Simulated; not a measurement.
**C$_{6}$N (slab): density, localisation and related maps**

```
C N
1.0
     2.46494    0.00000    0.00000
     1.23248    2.13469    0.00000
     0.00000    0.00000   25.74866
C N
6 1
Direct
  0.16562 0.16562 0.33011
  0.49896 0.49896 0.33014
  0.49753 0.49753 0.46137
  0.83086 0.83086 0.46141
  0.83084 0.83084 0.59353
  0.16417 0.16417 0.59354
  0.49686 0.49686 0.71494
```

The SCF solution may not be the lowest one; the program warned that a starting moment wasn't kept; spin-polarised.

Level of theory: DFT PBE+D3(BJ), scalar-relativistic, plane waves, PAW.

Core electrons are frozen (PAW), and the valence fields are smoothed inside the atomic spheres.

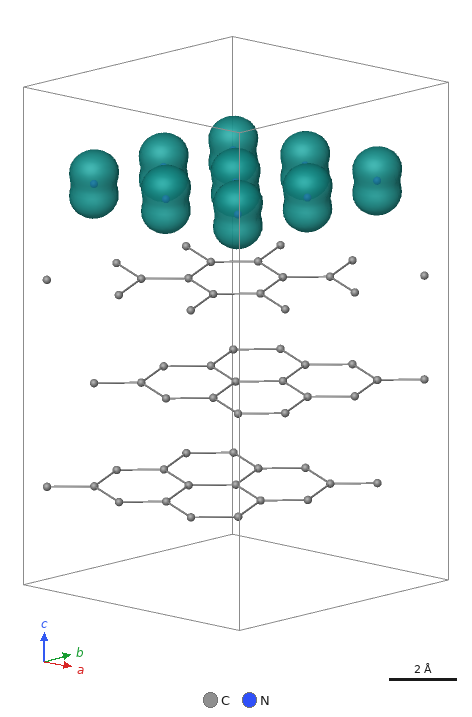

Figure 1. Isosurface of the magnetisation density (up minus down) at +0.1 e/Å³ (teal), seen at an oblique angle. Sticks mark near contacts.

Where is the spin, and how is it ordered?

The largest spin moments sit on N: +1.1 μB in one cell of 7 atoms: a single local moment. The cell of the calculation (7 atoms) carries 1.2 μB of net spin moment.

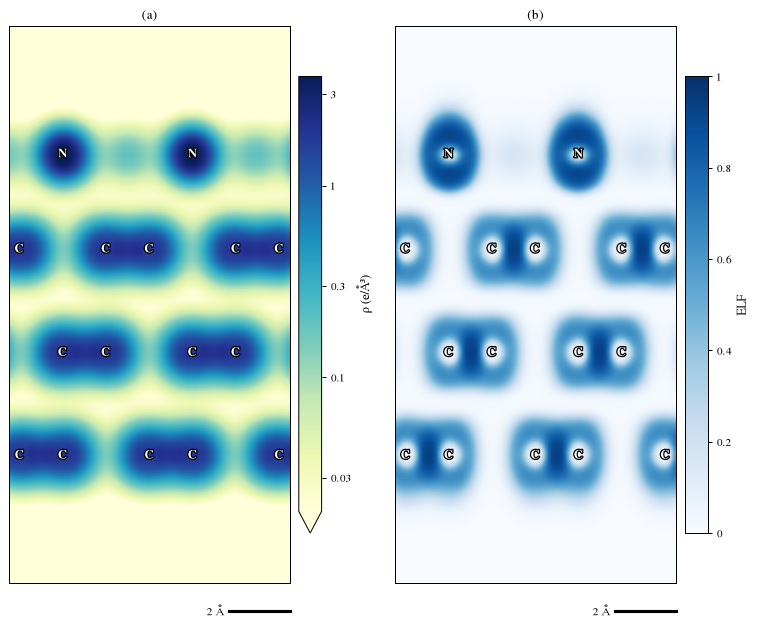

Figure 2. (a) valence pseudo-density; (b) ELF on the (11̄0) plane of the calculation cell, a cut from vacuum to vacuum.

What does the map show?

- The section cuts through C and N sites.
- C–C (1.42 Å): ρ at the midpoint is about 2 e/Å³; the ELF peaks at about 0.95 between the atoms.
- The density dies away to nearly zero in the vacuum.

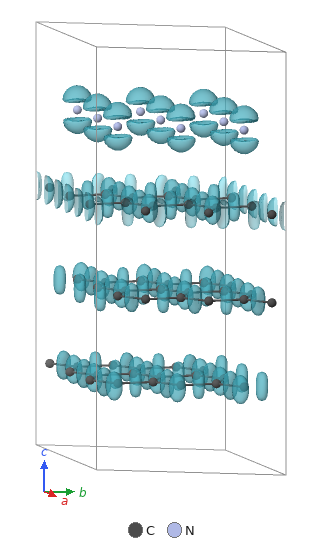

Figure 3. Isosurface of the electron localisation function at 0.85 (cyan), seen slightly off an axis. Only the valence region is drawn (cores and ρ < 0.01 e/Å³ removed). Sticks mark near contacts.

Identify the bonds, lone pairs and shells in this picture.

The surface consists of nine regions between bonded C–C atoms and two lobes on N, pointing away from the bonds (non-bonding electrons), counted in one cell of 7 atoms. Counts are for one cell; the picture repeats the cell along the surface. Along the contacts the grid gives the following. N–N (2.46 Å): the ELF peaks at about 0.80 in the valence shell of N, 0.6 Å from its nucleus, and drops to about 0.15 between the two atoms.

Timing: the PBE+D3(BJ) relaxation behind this (7 atoms in its input) took 8.7 min on one thread of Intel Xeon 6975P-C (Granite Rapids), with a peak memory of 0.81 GiB. Command: `dft run input.yaml --threads 1 --pin off --max-ram 2560MiB --backend cpu --events-out ev --progress --plain --runs-dir out`. The host was shared, so the time is rough. The program was a development build.
